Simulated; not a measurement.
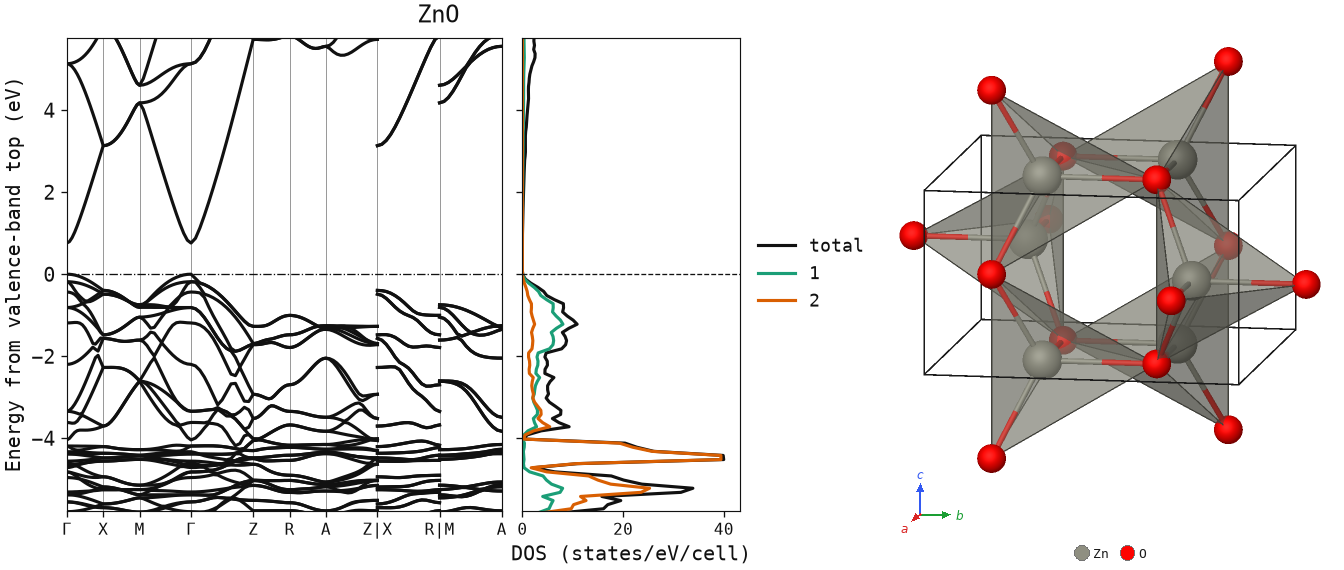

Band structure and density of states, beside the structure. Energies are counted from the top of the valence band. The partial curves are projected on Löwdin-orthogonalised atomic shells.

The material is ZnO, space group P4_2/mnm (No. 136), 8 atoms in the cell.

Level of theory: DFT PBE, scalar-relativistic, plane waves, PAW, no spin polarisation, 6×6×8 k mesh, Gaussian smearing of 0.02 eV.

Question: Assign each number in the legend. The candidates: O 2p, Zn 3d.

Answer: 1 is O 2p; 2 is Zn 3d.

Question: What does the band structure say about the gap?

Answer: The bands leave a gap. The gap along this path is 0.76 eV and direct: both edges lie at Γ.

Cost: a run of the PBE single point behind this took 5.1 min of wall time on one thread of Intel Xeon at 2.5 GHz (Skylake/Cascade Lake). Shared host; development build.
